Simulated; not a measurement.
## Run report: Si₄C₄N, single-point calculation (part 2 of 3)

Continued. System: Si₄C₄N (slab, 9 atoms in the cell). Method: DFT PBEsol, scalar-relativistic, plane waves, PAW, spin-polarised; cutoff 420 eV, 9×9×1 k-mesh, Gaussian smearing of 0.05 eV, collinear spins. The structure derives from an entry of the Crystallography Open Database. It belongs to a series of runs on one base structure; here: N lifted by +0.30 A from its best place.

Geometry of the input (Å; fractional positions):
```
3.0806  0.0000  0.0000
0.0000  3.0806  0.0000
0.0000  0.0000  26.6241
C  0.0000  0.5000  0.3193
Si 0.5000  0.5000  0.3602
C  0.5000  0.0000  0.4011
Si 0.0000  0.0000  0.4420
C  0.0000  0.5000  0.4831
Si 0.5000  0.5000  0.5238
C  0.5000  0.0000  0.5646
Si 0.0000  0.0000  0.6062
N  0.0000  0.5000  0.6469
```

**What the program printed, continued**
```
SCF iter   1: F=—  HF=-3851.467748 eV  |F-HF|=—  |Δ(HF+E_count)|=         —  Δρ=4.82e-2 (↑4.45e-2 ↓4.82e-2)  dr2=2.77e1  dr2_m=1.19e0  M=1.444 μB ∫|m|=1.655 μB  β_m=0.30  ethr=3.10e-3  p=0.000 e·Å  D=1.48e-8 V/Å  ΔV_dip=-0.00 eV  dr2_dipole=4.42e0  V_vac-E_F(+/−)=8.60/8.60 eV  ⟨swp⟩=9.8  Hψ=9910  notcnv=0  defer=17
efield: sawtooth ramp at fractional position 0.9631 (placed from the atoms, in the widest stretch of the axis that holds none; the zero of the levels goes with the place), width 0.0400; the density the first Hamiltonian is built on has a dipole p = 0.000 e·Å; the dipole correction subtracts the counter field D = 1.48e-8 V/Å, which shifts the + side's vacuum level by -0.00 eV against the − side's; the planar-averaged density in the ramp window peaks in size at 9.0e-8 e/Å³
preconditioner: auto → LDOS  [metal: Δε(μ)=0.003 eV  Ē_g=12.084 eV  σ=0.050 eV  W_gap=0.04  n_scr=16 (ndim 8)  ℏωp=14.2 eV  f_vac=0.552  D(μ)=4.59/eV (n_scr^D=14)]
spin=Collinear: LDOS preconditioning applied to the charge; magnetization (m = ρ↑ − ρ↓) channel mixes plain (no charge-response kernel on spin).
SCF iter   2: F=—  HF=-3847.968113 eV  |F-HF|=—  |Δ(HF+E_count)|=    3.50e0  Δρ=3.59e-2 (↑2.69e-2 ↓3.59e-2)  dr2=6.56e0  dr2_m=1.12e0  M=0.960 μB ∫|m|=1.283 μB  β_m=0.30  ethr=3.10e-3  p=0.001 e·Å  D=7.40e-4 V/Å  ΔV_dip=-0.02 eV  dr2_dipole=1.32e-1  V_vac-E_F(+/−)=8.50/8.52 eV  ⟨swp⟩=3.1  Hψ=3249  notcnv=0  defer=235  κ⁻¹=1.0e0(r=1)
SCF iter   3: F=—  HF=-3847.373334 eV  |F-HF|=—  |Δ(HF+E_count)|=   5.95e-1  Δρ=2.84e-2 (↑1.84e-2 ↓2.84e-2)  dr2=5.63e0  dr2_m=7.59e-1  M=0.768 μB ∫|m|=1.096 μB  β_m=0.30  ethr=3.10e-3  p=0.005 e·Å  D=3.66e-3 V/Å  ΔV_dip=-0.10 eV  dr2_dipole=1.56e0  V_vac-E_F(+/−)=8.32/8.41 eV  ⟨swp⟩=2.1  Hψ=2433  notcnv=0  defer=230  κ⁻¹=7.6e-3(r=2)
SCF iter   4: F=—  HF=-3847.277358 eV  |F-HF|=—  |Δ(HF+E_count)|=   9.60e-2  Δρ=1.95e-2 (↑1.56e-2 ↓1.95e-2)  dr2=3.75e0  dr2_m=4.29e-1  M=0.785 μB ∫|m|=1.037 μB  β_m=0.30  ethr=3.10e-3  p=0.020 e·Å  D=1.46e-2 V/Å  ΔV_dip=-0.39 eV  dr2_dipole=1.23e0  V_vac-E_F(+/−)=8.04/8.42 eV  ⟨swp⟩=2.5  Hψ=2784  notcnv=0  defer=242  κ⁻¹=6.6e-4(r=3)
SCF iter   5: F=—  HF=-3847.412102 eV  |F-HF|=—  |Δ(HF+E_count)|=   1.35e-1  Δρ=1.67e-2 (↑1.35e-2 ↓1.67e-2)  dr2=3.63e0  dr2_m=2.45e-1  M=0.778 μB ∫|m|=1.000 μB  β_m=0.30  ethr=3.10e-3  p=0.021 e·Å  D=1.48e-2 V/Å  ΔV_dip=-0.39 eV  dr2_dipole=1.16e0  V_vac-E_F(+/−)=8.02/8.41 eV  ⟨swp⟩=1.0  Hψ=1355  notcnv=0  defer=242  κ⁻¹=4.6e-4(r=4)
SCF iter   6: F=—  HF=-3847.490247 eV  |F-HF|=—  |Δ(HF+E_count)|=   7.81e-2  Δρ=1.51e-2 (↑1.23e-2 ↓1.51e-2)  dr2=3.81e0  dr2_m=1.43e-1  M=0.747 μB ∫|m|=0.978 μB  β_m=0.30  ethr=3.10e-3  p=0.019 e·Å  D=1.33e-2 V/Å  ΔV_dip=-0.35 eV  dr2_dipole=1.25e0  V_vac-E_F(+/−)=8.05/8.41 eV  ⟨swp⟩=1.1  Hψ=1446  notcnv=0  defer=241  κ⁻¹=6.4e-5(r=5)
SCF iter   7: F=—  HF=-3847.881867 eV  |F-HF|=—  |Δ(HF+E_count)|=   3.92e-1  Δρ=2.38e-2 (↑1.09e-2 ↓2.38e-2)  dr2=2.47e1  dr2_m=2.93e-1  M=0.263 μB ∫|m|=0.617 μB  β_m=0.30  ethr=3.10e-3  p=0.081 e·Å  D=5.81e-2 V/Å  ΔV_dip=-1.55 eV  dr2_dipole=1.31e1  V_vac-E_F(+/−)=6.90/8.45 eV  ⟨swp⟩=3.4  Hψ=2744  notcnv=0  defer=244  κ⁻¹=2.6e-5(r=6)
SCF iter   8: F=—  HF=-3847.790558 eV  |F-HF|=—  |Δ(HF+E_count)|=   9.13e-2  Δρ=2.00e-2 (↑1.08e-2 ↓2.00e-2)  dr2=2.35e1  dr2_m=1.42e-1  M=0.242 μB ∫|m|=0.595 μB  β_m=0.30  ethr=3.10e-3  p=0.059 e·Å  D=4.21e-2 V/Å  ΔV_dip=-1.12 eV  dr2_dipole=1.25e1  V_vac-E_F(+/−)=7.27/8.39 eV  ⟨swp⟩=1.4  Hψ=1822  notcnv=0  defer=236  κ⁻¹=1.2e-5(r=7)
SCF iter   9: F=—  HF=-3847.802040 eV  |F-HF|=—  |Δ(HF+E_count)|=   1.15e-2  Δρ=1.84e-2 (↑1.18e-2 ↓1.84e-2)  dr2=2.40e1  dr2_m=7.82e-2  M=0.196 μB ∫|m|=0.584 μB  β_m=0.30  ethr=3.10e-3  p=0.045 e·Å  D=3.21e-2 V/Å  ΔV_dip=-0.86 eV  dr2_dipole=1.27e1  V_vac-E_F(+/−)=7.43/8.29 eV  ⟨swp⟩=1.0  Hψ=1263  notcnv=0  defer=236  κ⁻¹=9.5e-6(r=8)
SCF iter  10: F=—  HF=-3847.630950 eV  |F-HF|=—  |Δ(HF+E_count)|=   1.71e-1  Δρ=1.60e-2 (↑1.24e-2 ↓1.60e-2)  dr2=2.16e1  dr2_m=3.71e-2  M=0.167 μB ∫|m|=0.616 μB  β_m=0.30  ethr=3.10e-3  p=0.016 e·Å  D=1.12e-2 V/Å  ΔV_dip=-0.30 eV  dr2_dipole=1.13e1  V_vac-E_F(+/−)=7.80/8.10 eV  ⟨swp⟩=1.1  Hψ=1256  notcnv=0  defer=236  κ⁻¹=2.0e-5(r=8)
SCF iter  11: F=—  HF=-3847.231848 eV  |F-HF|=—  |Δ(HF+E_count)|=   3.99e-1  Δρ=8.61e-3 (↑7.96e-3 ↓8.61e-3)  dr2=3.98e0  dr2_m=1.00e-2  M=0.283 μB ∫|m|=0.693 μB  β_m=0.30  ethr=3.10e-3  p=-0.043 e·Å  D=-3.11e-2 V/Å  ΔV_dip=0.83 eV  dr2_dipole=1.96e0  V_vac-E_F(+/−)=8.38/7.55 eV  ⟨swp⟩=1.8  Hψ=1772  notcnv=0  defer=240  κ⁻¹=4.9e-6(r=8)
SCF iter  12: F=—  HF=-3847.150288 eV  |F-HF|=—  |Δ(HF+E_count)|=   8.16e-2  Δρ=4.66e-3 (↑4.44e-3 ↓4.66e-3)  dr2=8.96e-1  dr2_m=1.16e-2  M=0.203 μB ∫|m|=0.640 μB  β_m=0.30  ethr=3.10e-3  p=-0.067 e·Å  D=-4.83e-2 V/Å  ΔV_dip=1.29 eV  dr2_dipole=3.97e-1  V_vac-E_F(+/−)=8.74/7.45 eV  ⟨swp⟩=1.8  Hψ=1588  notcnv=0  defer=250  κ⁻¹=7.4e-6(r=8)
SCF iter  13: F=—  HF=-3847.257198 eV  |F-HF|=—  |Δ(HF+E_count)|=   1.07e-1  Δρ=9.42e-3 (↑9.42e-3 ↓6.07e-3)  dr2=6.99e0  dr2_m=1.49e-2  M=0.201 μB ∫|m|=0.834 μB  β_m=1.00  ethr=2.42e-3  p=-0.031 e·Å  D=-2.23e-2 V/Å  ΔV_dip=0.59 eV  dr2_dipole=3.54e0  V_vac-E_F(+/−)=8.16/7.56 eV  ⟨swp⟩=1.6  Hψ=1789  notcnv=0  defer=250  κ⁻¹=1.0e-5(r=8)
SCF iter  14: F=—  HF=-3847.169490 eV  |F-HF|=—  |Δ(HF+E_count)|=   8.77e-2  Δρ=5.68e-3 (↑5.68e-3 ↓3.67e-3)  dr2=1.48e0  dr2_m=2.36e-2  M=-0.075 μB ∫|m|=1.017 μB  β_m=0.30  ethr=2.42e-3  p=-0.062 e·Å  D=-4.46e-2 V/Å  ΔV_dip=1.19 eV  dr2_dipole=7.27e-1  V_vac-E_F(+/−)=8.54/7.35 eV  ⟨swp⟩=1.5  Hψ=1566  notcnv=0  defer=248  κ⁻¹=2.5e-5(r=8)
SCF iter  15: F=—  HF=-3847.172901 eV  |F-HF|=—  |Δ(HF+E_count)|=   3.41e-3  Δρ=4.06e-3 (↑3.90e-3 ↓4.06e-3)  dr2=8.34e-2  dr2_m=3.29e-2  M=-0.251 μB ∫|m|=0.997 μB  β_m=0.30  ethr=2.42e-3  p=-0.072 e·Å  D=-5.19e-2 V/Å  ΔV_dip=1.38 eV  dr2_dipole=2.95e-2  V_vac-E_F(+/−)=8.56/7.18 eV  ⟨swp⟩=1.2  Hψ=1611  notcnv=0  defer=248  κ⁻¹=6.8e-5(r=8)
SCF iter  16: F=—  HF=-3847.191275 eV  |F-HF|=—  |Δ(HF+E_count)|=   1.84e-2  Δρ=3.92e-3 (↑3.92e-3 ↓3.76e-3)  dr2=3.38e-1  dr2_m=2.71e-2  M=-0.307 μB ∫|m|=1.074 μB  β_m=1.00  ethr=2.26e-4  p=-0.064 e·Å  D=-4.60e-2 V/Å  ΔV_dip=1.23 eV  dr2_dipole=1.64e-1  V_vac-E_F(+/−)=8.43/7.20 eV  ⟨swp⟩=2.0  Hψ=1921  notcnv=0  defer=254  κ⁻¹=7.5e-5(r=8)
SCF iter  17: F=—  HF=-3847.234638 eV  |F-HF|=—  |Δ(HF+E_count)|=   4.34e-2  Δρ=3.19e-3 (↑3.19e-3 ↓3.09e-3)  dr2=3.12e-1  dr2_m=1.64e-2  M=-0.542 μB ∫|m|=1.167 μB  β_m=0.42  ethr=2.26e-4  p=-0.065 e·Å  D=-4.65e-2 V/Å  ΔV_dip=1.24 eV  dr2_dipole=1.65e-1  V_vac-E_F(+/−)=8.35/7.11 eV  ⟨swp⟩=2.1  Hψ=2106  notcnv=0  defer=254
Mixer restart at iter 17: flushing history
spin-set hold released at iteration 17 (site moments' squared step at or under half its running peak, from the soft ceiling on): the magnetisation degrees of freedom join the quasi-Newton model from the next iteration; the mixer history was flushed
SCF iter  18: F=—  HF=-3847.247542 eV  |F-HF|=—  |Δ(HF+E_count)|=   1.29e-2  Δρ=2.82e-3 (↑2.82e-3 ↓2.82e-3)  dr2=2.25e-1  dr2_m=1.42e-2  M=-0.627 μB ∫|m|=1.185 μB  β_m=0.27  ethr=2.26e-4  p=-0.069 e·Å  D=-4.92e-2 V/Å  ΔV_dip=1.31 eV  dr2_dipole=1.22e-1  V_vac-E_F(+/−)=8.36/7.05 eV  ⟨swp⟩=1.4  Hψ=1490  notcnv=0  defer=256
density mixer auto → msr1: a metal under ldos (density of states about μ 1.00 of a free-electron gas's, 16 screened modes)
SCF iter  19: F=—  HF=-3847.274183 eV  |F-HF|=—  |Δ(HF+E_count)|=   2.66e-2  Δρ=1.55e-3 (↑1.55e-3 ↓1.34e-3)  dr2=2.12e-1  dr2_m=1.20e-3  M=-0.773 μB ∫|m|=1.229 μB  β_m=0.48  ethr=2.26e-4  p=-0.083 e·Å  D=-5.95e-2 V/Å  ΔV_dip=1.58 eV  dr2_dipole=1.13e-1  V_vac-E_F(+/−)=8.42/6.84 eV  ⟨swp⟩=2.6  Hψ=1985  notcnv=0  defer=253
SCF iter  20: F=—  HF=-3847.241047 eV  |F-HF|=—  |Δ(HF+E_count)|=   3.31e-2  Δρ=4.06e-3 (↑2.64e-3 ↓4.06e-3)  dr2=2.71e-1  dr2_m=1.74e-2  M=-0.924 μB ∫|m|=1.112 μB  β_m=0.60  ethr=2.26e-4  p=-0.107 e·Å  D=-7.67e-2 V/Å  ΔV_dip=2.04 eV  dr2_dipole=1.29e-1  V_vac-E_F(+/−)=8.48/6.44 eV  ⟨swp⟩=2.9  Hψ=2583  notcnv=0  defer=263
SCF iter  21: F=—  HF=-3847.241960 eV  |F-HF|=—  |Δ(HF+E_count)|=   9.13e-4  Δρ=3.31e-3 (↑3.31e-3 ↓2.09e-3)  dr2=1.51e-1  dr2_m=1.27e-2  M=-0.949 μB ∫|m|=1.174 μB  β_m=0.46  ethr=2.26e-4  p=-0.130 e·Å  D=-9.34e-2 V/Å  ΔV_dip=2.49 eV  dr2_dipole=4.28e-2  V_vac-E_F(+/−)=8.54/6.05 eV  ⟨swp⟩=3.0  Hψ=1956  notcnv=0  defer=265
SCF iter  22: F=—  HF=-3847.258478 eV  |F-HF|=—  |Δ(HF+E_count)|=   1.65e-2  Δρ=1.98e-3 (↑1.98e-3 ↓1.85e-3)  dr2=4.11e-2  dr2_m=6.48e-3  M=-0.794 μB ∫|m|=1.157 μB  β_m=0.46  ethr=2.26e-4  p=-0.109 e·Å  D=-7.83e-2 V/Å  ΔV_dip=2.08 eV  dr2_dipole=1.41e-2  V_vac-E_F(+/−)=8.45/6.37 eV  ⟨swp⟩=2.6  Hψ=1986  notcnv=0  defer=263
SCF iter  23: F=—  HF=-3847.265935 eV  |F-HF|=—  |Δ(HF+E_count)|=   7.46e-3  Δρ=1.24e-3 (↑1.07e-3 ↓1.24e-3)  dr2=1.70e-2  dr2_m=2.10e-3  M=-0.770 μB ∫|m|=1.163 μB  β_m=0.44  ethr=1.11e-4  p=-0.105 e·Å  D=-7.52e-2 V/Å  ΔV_dip=2.00 eV  dr2_dipole=5.63e-3  V_vac-E_F(+/−)=8.48/6.48 eV  ⟨swp⟩=1.7  Hψ=1391  notcnv=0  defer=263
SCF iter  24: F=—  HF=-3847.267465 eV  |F-HF|=—  |Δ(HF+E_count)|=   1.53e-3  Δρ=1.06e-3 (↑6.80e-4 ↓1.06e-3)  dr2=5.53e-3  dr2_m=1.20e-3  M=-0.752 μB ∫|m|=1.163 μB  β_m=0.72  ethr=4.59e-5  p=-0.103 e·Å  D=-7.41e-2 V/Å  ΔV_dip=1.97 eV  dr2_dipole=1.47e-3  V_vac-E_F(+/−)=8.50/6.52 eV  ⟨swp⟩=1.4  Hψ=1332  notcnv=0  defer=263
SCF iter  25: F=—  HF=-3847.268032 eV  |F-HF|=—  |Δ(HF+E_count)|=   5.67e-4  Δρ=7.99e-4 (↑4.51e-4 ↓7.99e-4)  dr2=3.46e-3  dr2_m=7.40e-4  M=-0.753 μB ∫|m|=1.158 μB  β_m=0.84  ethr=1.49e-5  p=-0.102 e·Å  D=-7.31e-2 V/Å  ΔV_dip=1.95 eV  dr2_dipole=1.29e-3  V_vac-E_F(+/−)=8.49/6.54 eV  ⟨swp⟩=1.9  Hψ=1525  notcnv=0  defer=263
SCF iter  26: F=—  HF=-3847.268326 eV  |F-HF|=—  |Δ(HF+E_count)|=   2.94e-4  Δρ=6.68e-4 (↑4.09e-4 ↓6.68e-4)  dr2=1.87e-3  dr2_m=5.88e-4  M=-0.761 μB ∫|m|=1.147 μB  β_m=0.78  ethr=9.36e-6  p=-0.102 e·Å  D=-7.34e-2 V/Å  ΔV_dip=1.95 eV  dr2_dipole=7.23e-4  V_vac-E_F(+/−)=8.49/6.53 eV  ⟨swp⟩=1.4  Hψ=1293  notcnv=0  defer=263
SCF iter  27: F=—  HF=-3847.269079 eV  |F-HF|=—  |Δ(HF+E_count)|=   7.53e-4  Δρ=3.30e-4 (↑2.44e-4 ↓3.30e-4)  dr2=2.91e-4  dr2_m=1.54e-4  M=-0.771 μB ∫|m|=1.123 μB  β_m=0.73  ethr=5.06e-6  p=-0.102 e·Å  D=-7.29e-2 V/Å  ΔV_dip=1.94 eV  dr2_dipole=2.81e-5  V_vac-E_F(+/−)=8.48/6.54 eV  ⟨swp⟩=2.5  Hψ=2021  notcnv=0  defer=263
SCF iter  28: F=—  HF=-3847.269196 eV  |F-HF|=—  |Δ(HF+E_count)|=   1.17e-4  Δρ=2.00e-4 (↑1.77e-4 ↓2.00e-4)  dr2=5.05e-4  dr2_m=6.82e-5  M=-0.776 μB ∫|m|=1.104 μB  β_m=0.72  ethr=7.86e-7  p=-0.101 e·Å  D=-7.26e-2 V/Å  ΔV_dip=1.93 eV  dr2_dipole=2.45e-4  V_vac-E_F(+/−)=8.48/6.55 eV  ⟨swp⟩=2.4  Hψ=2270  notcnv=0  defer=263
SCF iter  29: F=—  HF=-3847.269251 eV  |F-HF|=—  |Δ(HF+E_count)|=   5.49e-5  Δρ=4.50e-5 (↑4.30e-5 ↓4.50e-5)  dr2=5.89e-5  dr2_m=2.61e-6  M=-0.775 μB ∫|m|=1.109 μB  β_m=0.71  ethr=7.86e-7  p=-0.101 e·Å  D=-7.20e-2 V/Å  ΔV_dip=1.92 eV  dr2_dipole=2.61e-5  V_vac-E_F(+/−)=8.48/6.56 eV  ⟨swp⟩=2.8  Hψ=2177  notcnv=0  defer=263
SCF iter  30: F=—  HF=-3847.269273 eV  |F-HF|=—  |Δ(HF+E_count)|=   2.26e-5  Δρ=1.89e-5 (↑1.53e-5 ↓1.89e-5)  dr2=8.04e-6  dr2_m=3.41e-7  M=-0.775 μB ∫|m|=1.110 μB  β_m=0.64  ethr=1.59e-7  p=-0.100 e·Å  D=-7.19e-2 V/Å  ΔV_dip=1.91 eV  dr2_dipole=3.76e-6  V_vac-E_F(+/−)=8.48/6.57 eV  ⟨swp⟩=1.6  Hψ=1697  notcnv=0  defer=261
SCF iter  31: F=—  HF=-3847.269273 eV  |F-HF|=—  |Δ(HF+E_count)|=   2.45e-7  Δρ=5.79e-6 (↑5.48e-6 ↓5.79e-6)  dr2=6.57e-7  dr2_m=5.65e-8  M=-0.775 μB ∫|m|=1.111 μB  β_m=0.67  ethr=2.17e-8  p=-0.100 e·Å  D=-7.18e-2 V/Å  ΔV_dip=1.91 eV  dr2_dipole=3.62e-7  V_vac-E_F(+/−)=8.48/6.57 eV  ⟨swp⟩=2.2  Hψ=1913  notcnv=0  defer=261
SCF iter  32: F=—  HF=-3847.269274 eV  |F-HF|=—  |Δ(HF+E_count)|=   1.87e-7  Δρ=1.38e-6 (↑1.38e-6 ↓1.18e-6)  dr2=5.17e-9  dr2_m=2.96e-9  M=-0.775 μB ∫|m|=1.111 μB  β_m=0.72  ethr=2.70e-10  p=-0.100 e·Å  D=-7.18e-2 V/Å  ΔV_dip=1.91 eV  dr2_dipole=3.34e-13  V_vac-E_F(+/−)=8.48/6.57 eV  ⟨swp⟩=22.4  Hψ=16075  notcnv=0
SCF iter  33: F=-3847.269274 eV  HF=-3847.269274 eV  |F-HF|=6.08e-9  |Δ(HF+E_count)|=   4.13e-8  Δρ=6.42e-7 (↑5.73e-7 ↓6.42e-7)  dr2=1.32e-9  dr2_m=7.05e-10  M=-0.775 μB ∫|m|=1.111 μB  ethr=1.40e-11  p=-0.100 e·Å  D=-7.18e-2 V/Å  ΔV_dip=1.91 eV  dr2_dipole=4.59e-11  V_vac-E_F(+/−)=8.48/6.57 eV  ⟨swp⟩=10.9  Hψ=9246  notcnv=0
SCF 1 converged in 33 iterations: F = -3847.269274 eV  dr2 = 1.32e-9
  greatest PAW one-centre occupation: 0.818 electrons in one spin orbital (limit 2), on the N atom at site 8 (counted from 0), in its partial waves of l = 0
```

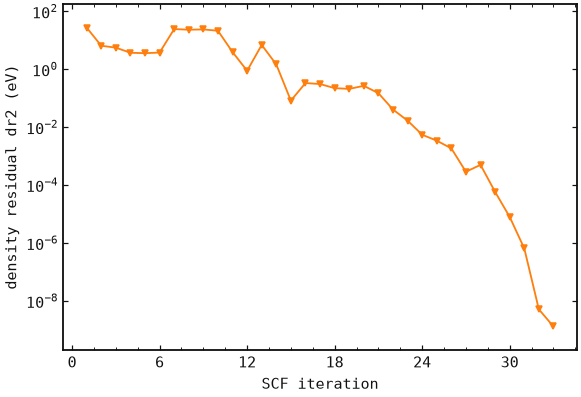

*Convergence of the self-consistent field: density residual dr2 against the SCF iteration.*

The residual falls unevenly and jumps up by a factor of two or more 3 times on the way down.

```
WARN: The output density's exchange-correlation potential varies sharply where the density is thin. Do not read a vacuum level from v_tot or v_xc, or from such a field of the output density. On a cell that repeats whose density bears no net charge and no dipole along the vacuum's axis use v_es (v_loc + v_h of the components); under efield.dipole_correction with no amplitude use v_es + v_field, which holds any external_charges[].barrier, or the levels of the report's work_function block, which leave it out; under a non-zero efield.amplitude the vacuum is tilted and has no level; on a cell that repeats and bears such a dipole with no correction it is tilted too, and efield.dipole_correction with no amplitude gives each side of its ramp a level where efield: is served; in a cell that repeats whose density bears a net charge (total_charge, or a fill off its count) it is curved and has none; of a slab under crystal.periodic whose density bears no net charge use v_es, which has a level on each side, short of where the two are joined; of another it falls or rises all the way out and has none; of a slab beside external_charges read slab_vacuum_level instead, which it has where they leave it neutral. The grid or the basis barely resolves most such structure, and the values can differ between equally converged runs; as a rule a tighter scf.convergence.dr2_threshold does not remove it. Where the density itself ripples (under the LDA too) a higher basis.ecutwfc lessens it. The files hold the spikes' plane waves up to the density's cutoff. Files: v_tot_of_output_density and the like, and their columns of v_z.tsv (output.write_potential); v_xc_of_output_density and the like, and their columns of v_comp_z.tsv (output.write_potential_components). Measured: with its Gaussian average of σ = 0.25 Å subtracted twice, the exchange-correlation potential is over 0.1 eV at 464 of the grid points where the equally averaged density (valence and model cores) is under 1e-3 e/Å³, and 0.372 eV at the most among them, at an averaged density of 1.5e-7 e/Å³. The input density's (outcome.potential() and, of a run that writes arrays, v_tot and v_xc) is over 0.1 eV, so measured, at 114 points of its own thin density, 0.268 eV at the most. See output.write_potential in the manual, Limitations
SCF converged after 33 iterations
Magnetization: -0.7751 μB (18.1125 up, 18.8875 down)
Absolute magnetization: 1.1118 μB (∫|ρ↑−ρ↓|, with the PAW one-centre terms)
Spin contamination: 0.1695 ħ² per cell (⟨S²⟩ above its minimum at these occupations)
Per-site moments (μB) at R_I (Å): [(-0.4365576635139872, 0.7781758736129973), (-0.01778360958138491, 0.7781758736129973), (-0.06101235085473268, 0.7781758742470704), (-0.005902258132220277, 0.7781758742470704), (-0.009201607619675898, 0.777230504850809), (0.00033148623571182634, 0.7768919168957182), (-0.0001803477202553758, 0.7768919168957182), (-0.0017234007305636178, 0.7771530811555649), (0.10518415855898836, 0.7771530811555649)]
```

The PBEsol single point behind this (9 atoms in its input) needed 72 s of wall time on 2 threads of Intel Xeon Platinum 8259CL (Skylake/Cascade Lake), with a peak memory of 0.71 GiB. Launch command: `dft run input.yaml --threads 2 --pin off --max-ram 5120MiB --backend cpu --events-out ev --progress --plain --runs-dir out`. The host was shared with other jobs. The program was a development build.
